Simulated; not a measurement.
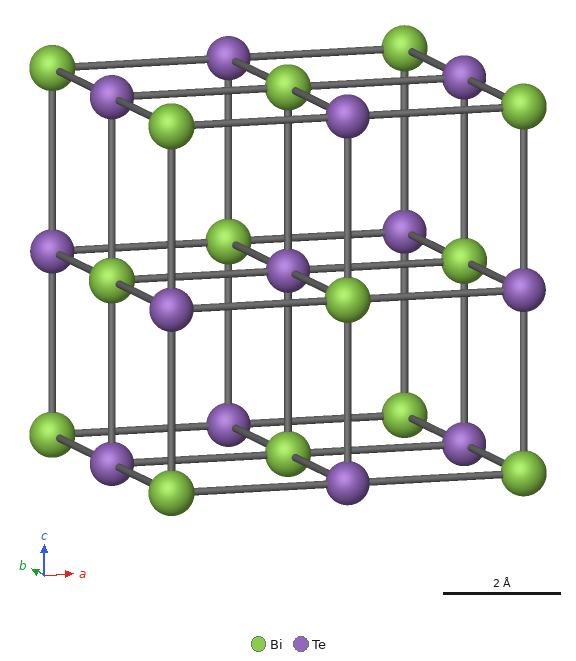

Phonons of solid BiTe, space group Fm-3m (No. 225), at the zone centre. Style: ball-and-stick. Shown: the conventional cell (4 times the calculation's cell), slightly off an axis. Lengths and directions refer to the drawn axes.

The calculation used an electronic-structure code, DFT PBEsol, scalar-relativistic, plane waves, PAW.

Input file:
```yaml
crystal:
  lattice:
    - [0.0, 3.2005777477, 3.2005777477]
    - [3.2005777477, 0.0, 3.2005777477]
    - [3.2005777477, 3.2005777477, 0.0]
  atoms:
    - { symbol: Bi, position: [0.0, 0.0, 0.0] }
    - { symbol: Te, position: [0.5, 0.5, 0.5] }
basis:
  ecutwfc: 420
kpoints:
  mp_grid: { grid: [12, 12, 12] }
hamiltonian:
  xc: pbesol
scf:
  occupations: { method: fermi_dirac, width: 0.15 }
output:
  eigenvalues: true
phonons:
  method: dfpt
  eigenvectors: true
```

Command:
```bash
dft run input.yaml --threads 1 --pin off --max-ram 3072MiB --backend cpu --events-out ev --progress --plain --runs-dir out
```

The frequencies depend somewhat on the k-mesh and the smearing.

Give the spectrum at this point.

The calculation's cell holds 2 atoms, so there are 3 optical modes, in 1 level. The optical modes span T₁u. No level is unstable.

```csv
level,symmetry,frequency (cm⁻¹),activity
1,T₁u,97,infrared-active
```

The crystal is a metal, so free carriers screen the infrared response.

The displacement patterns (one member of each degenerate set):

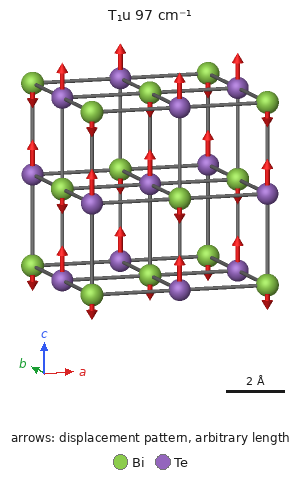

Run time: a run of the PBEsol phonon calculation behind this took 38 s on one thread of Intel Xeon Platinum 8488C (Sapphire Rapids), with a peak memory of 1 GiB. The host was shared, so the time is rough. The program was a development build.
